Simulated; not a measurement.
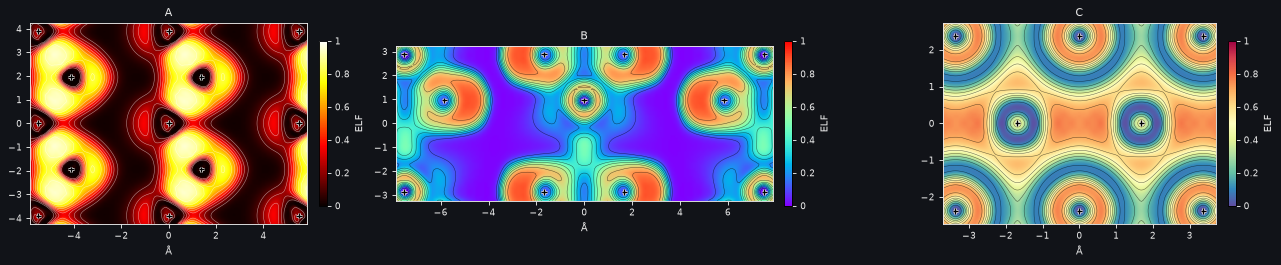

The ELF of 3 systems, each on a plane through atoms (crosses mark nuclei in the plane).

All numbers below come from an electronic-structure code, DFT PBE, scalar-relativistic, plane waves, PAW.

System 1: AlP, the (011) plane of the conventional cell. Space group F-43m.

System 2: ScAl, the (101) plane of the conventional cell. Space group Pm-3m; a structure from a database of computed crystals, not necessarily the ambient phase.

```yaml
crystal:
  lattice:
    - [3.37035, 0.00000, 0.00000]
    - [0.00000, 3.37035, 0.00000]
    - [0.00000, 0.00000, 3.37035]
  atoms:
    - { symbol: Sc, position: [0.50000, 0.50000, 0.50000] }
    - { symbol: Al, position: [0.00000, 0.00000, 0.00000] }
```

System 3: WSe₂, the (110) plane of the conventional cell. Space group P6₃/mmc; a structure from a database of computed crystals, not necessarily the ambient phase.

```
W Se
1.0
     3.32099    0.00000    0.00000
    -1.66049    2.87606    0.00000
     0.00000    0.00000   15.04384
W Se
2 4
Direct
  0.66667 0.33333 0.75000
  0.33333 0.66667 0.25000
  0.33333 0.66667 0.86154
  0.66667 0.33333 0.36154
  0.33333 0.66667 0.63846
  0.66667 0.33333 0.13846
```

> Which map belongs to which system?

Panel A is system 1, AlP: the plane holds Al and P. Al–P (2.38 Å): the ELF peaks at about 0.95 between the atoms (localised, covalent bonding). Panel B is system 3, WSe₂: the plane holds W and Se. W–Se (2.55 Å): the ELF is about 0.55 at the midpoint. Panel C is system 2, ScAl: the plane holds Sc and Al. Sc–Al (2.92 Å): the ELF peaks at about 0.60 in the valence shell of Al, 1.1 Å from its nucleus, and is about 0.30 at the midpoint.

Wall times: PBE single point (2 atoms), 2.2 s on one thread of Arm Neoverse V2; PBE cell relaxation (2 runs, 2 to 6 atoms), 6.6 to 85 s each on 1 to 2 threads of Arm Neoverse V1. Launch command of the longest: `dft run input.yaml --threads 2 --pin off --max-ram 5120MiB --backend cpu --events-out ev --progress --plain --runs-dir out`. Each time covers all that its run computed. The hosts were shared, so the times are rough. The program was a development build.
